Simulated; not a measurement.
**Band-structure calculation of MgTe**

System: MgTe (2 atoms in the cell).
Method: DFT, PBE, plane waves, PAW, no spin polarisation.

The structure derives from a Materials Project entry. The geometry comes from this level: r2SCAN (a point of a series of strains). It belongs to a series of runs on one base structure; here: hydrostatic strain -4.2%.

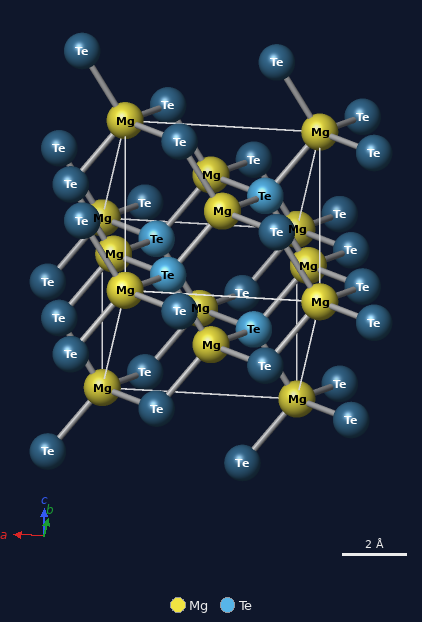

The input geometry (ball-and-stick view of the cell 4 times as large as that of the calculation, set on its symmetry axes, seen at an oblique angle; neighbours outside the cell are drawn fainter).

### Input
```yaml
crystal:
  lattice:
    - [0.0, 3.0979754725, 3.0979754725]
    - [3.0979754725, 0.0, 3.0979754725]
    - [3.0979754725, 3.0979754725, 0.0]
  atoms:
    - { symbol: Mg, position: [0.0, 0.0, 0.0] }
    - { symbol: Te, position: [0.75, 0.75, 0.75] }
kpoints:
  mp_grid: { grid: [8, 8, 8] }
  band_path:
    path:
      - [0.0, 0.0, 0.0]
      - [-0.5, -0.5, 0.0]
      - [-0.375, -0.375, 0.25]
      - [-0.375, 0.0, 0.375]
      - [0.0, 0.0, 0.5]
      - [-0.5, -0.25, 0.25]
      - [0.0, 0.5, 0.5]
    npoints: 1
hamiltonian:
  xc: pbe
scf:
  occupations: { method: fermi_dirac, width: 0.02 }
  n_extra_bands: 4
output:
  forces: true
  stress: true
  eigenvalues: true
  write_density: true
  write_potential: true
  elf: true
  volumetric_format: npy
```

Machine: 4 threads of Arm Neoverse V1, 24 GiB of memory available, shared host.

Launch command:
```bash
dft run input.yaml --threads 4 --pin off --max-ram 5529MiB --backend cpu --events-out ev --progress --plain --runs-dir out
```

### What the program printed
```
scf.n_extra_bands = 4 over 13 filled bands (N_el = 26.0): the run solves 17 bands
Engine: dft, aarch64-unknown-linux-gnu
Pseudopotentials: kind: paw
Pseudopotential: Mg, paw, valence charge 10, recommended cutoff 420 eV (normal), Mg.paw
Pseudopotential: Te, paw, valence charge 16, recommended cutoff 420 eV (normal), Te.paw
Functional definition: PBE
  parameter kappa = 0.804
  parameter beta = 0.06672455060314922
  exchange = pbe_x(kappa = kappa, mu = beta*pi^2/3)
  correlation = pbe_c(beta = beta)
Crystal: 2 atoms, lattice volume = 59.465 Å³
Basis set: ecut = 420 eV, 1211 PW (Γ), exchange–correlation on 60×60×60 points (8 copies of the dense FFT grid, shifted against one another)
Bands: 17, of which v1, the nominal top of the filled ones, is band 13 counted from 1 (12 counted from 0)
Symmetry: 24 space group operations
Space group: F-43m (ITA 216), of the structure as read, at distance tolerance 3.9e-5 Å
k-points: 29 of 512 (time reversal used)
Non-local potential: Mg, projectors of the file, l = 0: 3, l = 1: 2, l = 2: 1
Non-local potential: Te, projectors of the file, l = 0: 2, l = 1: 2, l = 2: 2, l = 3: 2
PAW form: soft (Blöchl's): semilocal exchange-correlation on the pseudo side does not see the compensation charge
PAW one-centre angular grid: Mg, 110 points (default); XC on 64 Gauss nodes
PAW one-centre angular grid: Te, 590 points (default); XC on 64 Gauss nodes
Initial density: superposition of atomic densities (neutral atoms: chi_scale 0, normalization atom), corrected by the library's trained network
Initial wavefunctions: pseudopotential atomic-orbital guess
Functional: x = pbe(κ = 0.804, μ = 0.2195149727645171), c = pbe(β = 0.06672455060314922)
SCF iter   1: F=—  HF=-8905.347480 eV  |F-HF|=—  |Δ(HF+E_count)|=         —  Δρ=7.37e-4  dr2=4.60e-4  ethr=1.77e-3  ⟨swp⟩=6.1  Hψ=2708  notcnv=0
preconditioner: auto → none  [insulator: Δε(μ)=2.636 eV  Ē_g=9.669 eV  σ=0.020 eV  W_gap=1.00  n_scr=14 (ndim 8)  ℏωp=13.6 eV  f_vac=0.074  D(μ)=0.00/eV (n_scr^D=0)  ε∞_Penn≈3.0]
SCF iter   2: F=—  HF=-8905.345944 eV  |F-HF|=—  |Δ(HF+E_count)|=   1.54e-3  Δρ=3.40e-4  dr2=6.41e-5  ethr=1.77e-6  ⟨swp⟩=3.0  Hψ=1253  notcnv=0
SCF iter   3: F=—  HF=-8905.345948 eV  |F-HF|=—  |Δ(HF+E_count)|=   4.06e-6  Δρ=1.12e-4  dr2=5.43e-6  ethr=2.47e-7  ⟨swp⟩=2.0  Hψ=842  notcnv=0
SCF iter   4: F=—  HF=-8905.345948 eV  |F-HF|=—  |Δ(HF+E_count)|=   4.91e-7  Δρ=4.77e-5  dr2=9.19e-7  ethr=2.09e-8  ⟨swp⟩=2.0  Hψ=754  notcnv=0
iter 5 did not close the SCF: its close was put off for the readings that it lacked (scf_convergence_deferred on its scf_iter line)
SCF iter   5: F=-8905.345949 eV  HF=-8905.345949 eV  |F-HF|=7.20e-9  |Δ(HF+E_count)|=   1.01e-6  Δρ=7.68e-6  dr2=3.08e-8  ethr=3.53e-9  ⟨swp⟩=2.0  Hψ=609  notcnv=0
SCF iter   6: F=-8905.345949 eV  HF=-8905.345949 eV  |F-HF|=9.64e-10  |Δ(HF+E_count)|=   9.92e-9  Δρ=1.46e-6  dr2=4.83e-10  ethr=1.19e-10  ⟨swp⟩=6.7  Hψ=3140  notcnv=0
SCF 1 converged in 6 iterations: F = -8905.345949 eV  dr2 = 4.83e-10
  greatest PAW one-centre occupation: 1.000 electrons in one spin orbital (limit 2), on the Mg atom at site 0 (counted from 0), in its partial waves of l = 0
NSCF: frozen V_eff on 7 k-points
SCF converged after 6 iterations
Free energy (F): -8905.345949 eV
Harris-Foulkes:  -8905.345949 eV  (|F-HF|=9.64e-10)
Internal energy: -8905.345949 eV  (E = F + TS)
E sigma→0 (E₀):  -8905.345949 eV
Fermi energy:    6.921597 eV
--- Per-component energies (eV) ---
  E_band       = -635.480580
  E_kinetic    = 258.763436
  E_local      = -3162.752506  (includes V_loc(G=0)·N_el)
  E_nonlocal   = -213.845122
  E_hartree    = 1517.168705
  E_xc         = -154.499102
  E_vxc        = -143.206051  (∫ρ·V_xc dr)
  E_paw        = -4955.321325  (= ΣΔE_a)
  E_vpaw       = -408.776974  (= ΣTr[D̂ρ^β])
  E_aug_tail   = -0.000159  (compensation charges beyond the density's cutoff)
  E_ewald      = -2194.859877
  E_smearing   = -0.000000  (= −TS)
  E_closure    = 0.000000  (closes the sum)
  Σ components = -8905.345949   (vs F -8905.345949, Δ=0.00e0)
--- Forces (eV/Å), atoms counted from 1 ---
  atom   1  Mg    -0.00000000     0.00000000     0.00000000
  atom   2  Te    -0.00000000     0.00000000    -0.00000000
  max |Σ_I F_I| component: 1.90e-16 eV/Å
--- Stress (GPa, compression-positive) ---
        6.817306      -0.000000      -0.000000
        0.000000       6.817306       0.000000
        0.000000       0.000000       6.817306
  P = ⅓ Tr σ = 6.8173 GPa (68.173 kbar)
--- Band table (eV; the first three rows and the last of 29) ---
  k-point 0: bands = ["-69.2614", "-36.0170", "-36.0170", "-36.0170", "-29.5537", "-29.5537", "-29.5537", "-29.5419", "-29.5419", "-5.0686", "5.5969", "5.5969", "5.5969", "8.6111", "11.2512", "11.2512", "11.2512"]
  k-point 1: bands = ["-69.2614", "-36.0170", "-36.0170", "-36.0170", "-29.5538", "-29.5536", "-29.5536", "-29.5419", "-29.5419", "-4.9727", "4.7393", "5.5138", "5.5138", "9.2595", "11.2545", "11.4426", "11.4426"]
  k-point 2: bands = ["-69.2614", "-36.0171", "-36.0170", "-36.0170", "-29.5541", "-29.5534", "-29.5534", "-29.5418", "-29.5418", "-4.7190", "3.3673", "5.3331", "5.3331", "9.4718", "11.5809", "11.5809", "12.2175"]
  k-point 28: bands = ["-69.2614", "-36.0172", "-36.0171", "-36.0170", "-29.5544", "-29.5536", "-29.5526", "-29.5419", "-29.5414", "-4.0037", "2.5885", "3.3472", "3.8614", "10.1865", "11.8119", "12.1020", "12.1157"]
```

### File bands.tsv
```
# k_distance	band_0	band_1	band_2	band_3	band_4	band_5	band_6	band_7	band_8	band_9	band_10	band_11	band_12	band_13	band_14	band_15	band_16
# fermi_ev = 6.921597
# lock_threshold_ev = 1e-6
# [0, 0, 0] at k_distance = 0.000000
# [-0.5, -0.5, 0] at k_distance = 1.014079
# [-0.375, -0.375, 0.25] at k_distance = 1.372610
# [-0.375, 0, 0.375] at k_distance = 1.993605
# [0, 0, 0.5] at k_distance = 2.614599
# [-0.5, -0.25, 0.25] at k_distance = 3.331661
# [0, 0.5, 0.5] at k_distance = 4.465436
# levels_relative_to = fermi_ev
# free_energy_ev = -8905.345949
# largest_residual_norms_ev = 4.307e-4 3.606e-4 3.944e-4 4.880e-4 2.617e-4 3.493e-4 5.531e-4 3.647e-4 5.434e-4 2.268e-3 1.811e-3 1.299e-3 1.476e-3 7.331e-4 6.222e-4 9.445e-4 1.241e-3
0.000000	-76.183032	-42.938616	-42.938616	-42.938616	-36.475327	-36.475327	-36.475327	-36.463481	-36.463481	-11.990194	-1.324707	-1.324707	-1.324707	1.689464	4.329600	4.329600	4.329600
1.014079	-76.183011	-42.938842	-42.938608	-42.938608	-36.476966	-36.474199	-36.474199	-36.463770	-36.462698	-10.935353	-4.784388	-2.712951	-2.712951	1.322030	2.252876	9.015322	9.015322
1.372610	-76.183011	-42.938800	-42.938649	-42.938603	-36.476310	-36.474707	-36.474364	-36.463552	-36.462906	-10.952732	-4.481736	-3.641435	-2.445943	2.053042	4.155994	7.028169	7.221934
1.993605	-76.183011	-42.938800	-42.938649	-42.938603	-36.476310	-36.474707	-36.474364	-36.463552	-36.462906	-10.952732	-4.481736	-3.641435	-2.445943	2.053042	4.155994	7.028169	7.221934
2.614599	-76.183016	-42.938802	-42.938602	-42.938602	-36.475991	-36.474788	-36.474788	-36.463264	-36.463264	-11.206811	-5.023840	-1.808312	-1.808312	2.213239	4.278662	4.278662	6.229806
3.331661	-76.183011	-42.938787	-42.938663	-42.938607	-36.475960	-36.475198	-36.474203	-36.463490	-36.462951	-10.925296	-4.333069	-3.574388	-3.060173	3.264875	4.890321	5.180381	5.194133
4.465436	-76.183011	-42.938842	-42.938608	-42.938608	-36.476966	-36.474199	-36.474199	-36.463770	-36.462698	-10.935353	-4.784388	-2.712951	-2.712951	1.322030	2.252876	9.015322	9.015322
```

### File rho_z.tsv
```
# z_ang	rho[e/angstrom^3]
# format = dft-planar-average/11
# lattice	0.000000000	3.097975472	3.097975472
# lattice	3.097975472	0.000000000	3.097975472
# lattice	3.097975472	3.097975472	0.000000000
# sites	2
# site	12	0.000000000	0.000000000	0.000000000
# site	52	4.646963209	4.646963209	4.646963209
0.000000	9.345685e-1
0.146040	8.228730e-1
0.292080	5.998002e-1
0.438120	3.634792e-1
0.584160	1.927749e-1
0.730200	1.046071e-1
0.876240	7.069881e-2
1.022280	5.943894e-2
1.168320	5.640421e-2
1.314360	5.804213e-2
1.460400	6.324612e-2
1.606440	7.183634e-2
1.752480	8.395902e-2
1.898520	1.000460e-1
2.044560	1.207396e-1
2.190599	1.463441e-1
2.336639	1.823113e-1
2.482679	2.452524e-1
2.628719	3.531070e-1
2.774759	5.063995e-1
2.920799	6.813218e-1
3.066839	8.372861e-1
3.212879	9.324501e-1
3.358919	9.409406e-1
3.504959	8.655589e-1
3.650999	7.462993e-1
3.797039	6.553691e-1
3.943079	6.599713e-1
4.089119	7.661324e-1
4.235159	8.956260e-1
```

### File v_z.tsv
```
# z_ang	v_es[eV]	v_tot[eV]
# format = dft-planar-average/11
# xc	pbe
# density_cutoff_ev	1680
# datasets	Mg=:simpson_from_first_knot:soft	Te=:simpson_from_first_knot:soft
# lattice	0.000000000	3.097975472	3.097975472
# lattice	3.097975472	0.000000000	3.097975472
# lattice	3.097975472	3.097975472	0.000000000
# sites	2
# site	12	0.000000000	0.000000000	0.000000000
# site	52	4.646963209	4.646963209	4.646963209
0.000000	-8.050107e-1	-1.018175e1
0.146040	3.629607e-1	-8.549871e0
0.292080	1.816696e0	-6.564933e0
0.438120	3.349488e0	-4.447323e0
0.584160	4.851676e0	-2.350683e0
0.730200	6.158811e0	-4.849683e-1
0.876240	7.171071e0	9.534836e-1
1.022280	7.907967e0	1.903276e0
1.168320	8.454464e0	2.532318e0
1.314360	8.865053e0	2.971549e0
1.460400	9.132057e0	3.175068e0
1.606440	9.233908e0	3.116714e0
1.752480	9.150424e0	2.794812e0
1.898520	8.832700e0	2.163509e0
2.044560	8.172385e0	1.138412e0
2.190599	7.227288e0	-2.133328e-1
2.336639	6.298956e0	-1.589868e0
2.482679	5.683850e0	-2.689234e0
2.628719	5.520574e0	-3.360903e0
2.774759	5.772242e0	-3.590719e0
2.920799	6.260044e0	-3.502012e0
3.066839	6.698567e0	-3.355440e0
3.212879	6.789957e0	-3.460013e0
3.358919	6.327625e0	-4.062092e0
3.504959	5.243205e0	-5.240627e0
3.650999	3.640159e0	-6.882190e0
3.797039	1.798116e0	-8.688854e0
3.943079	1.114734e-1	-1.022388e1
4.089119	-1.025725e0	-1.110601e1
4.235159	-1.342993e0	-1.110735e1
```

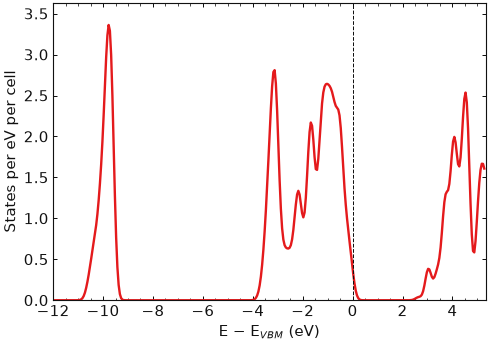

Density of states (the curve is built from the levels of the k mesh with Gaussians 0.3 eV wide, which also blur the band edges), with energies from the valence-band top. There is a gap of 2.65 eV on the k-point mesh. Small ripples come from the finite k-point mesh.

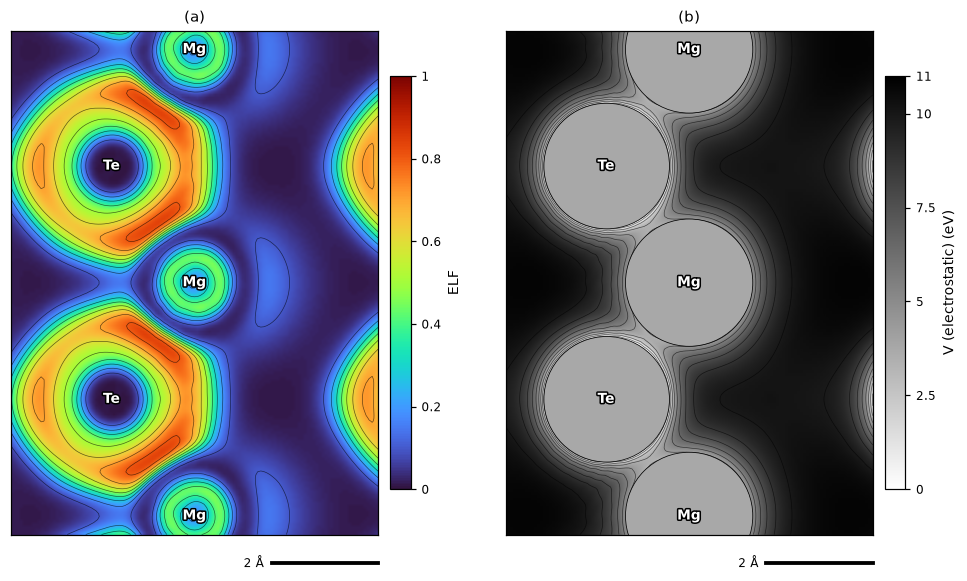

(a) ELF; (b) electrostatic potential energy of an electron on the (110) plane of the conventional cell. Grey discs, where drawn, cover atomic cores. Atoms in the plane: Mg and Te. Mg–Te (2.68 Å): the ELF is about 0.85 at the midpoint. Outside the cores the potential energy rises away from the atoms and is highest about 2.7 Å from the nearest atoms; outside the discs it spans about 11 eV, and its zero is arbitrary. In a PAW calculation such maps are meaningful between the atoms, not at the nuclei.

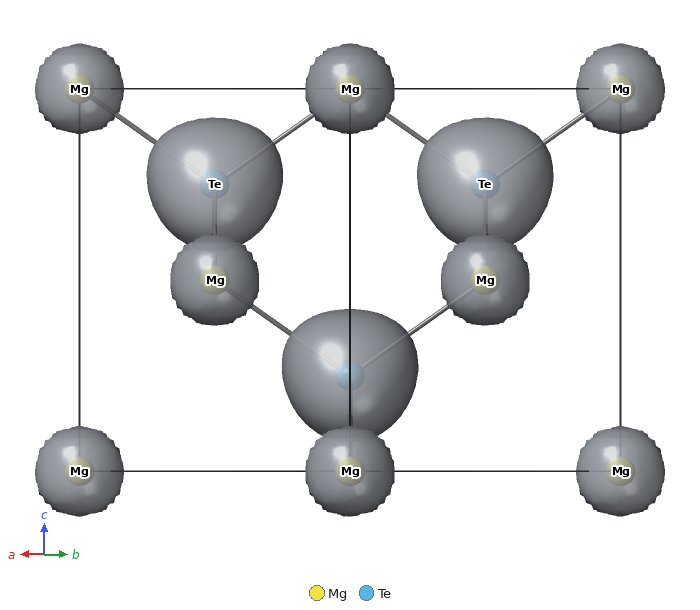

Isosurface of the valence pseudo-density at 0.5 e/Å³ (grey), seen along [110]. Sticks mark near contacts. The outline is the cell set on symmetry axes. At this value the density breaks into separate islands; it holds about 75 % of the electrons treated as valence (semicore included). It is pinched off along the Mg–Te (2.68 Å) contacts. On the grid the lowest density along these lines, outside the cores, is 0.23 e/Å³ (Mg–Te, 2.68 Å).

### Key numbers

| quantity | value |
| --- | --- |
| outcome | converged |
| space group (tolerance 0.01 Å) | F-43m (216) |
| electrons treated | 26 |
| free energy | −8905.3459 eV |
| Fermi energy | 6.922 eV |
| gap on the k-point mesh | 2.65 eV |
| pressure | 6.82 GPa |
| largest force (length of the vector) | under 0.001 eV/Å |
| wall time | 1.2 s (CPU time 4.1 s) |
| peak memory | 0.35 GiB |

### Remarks

Spin-orbit coupling is left out, which matters for Te. The cell is under a pressure of 6.8 GPa at this level, so it is not at its volume of zero pressure.
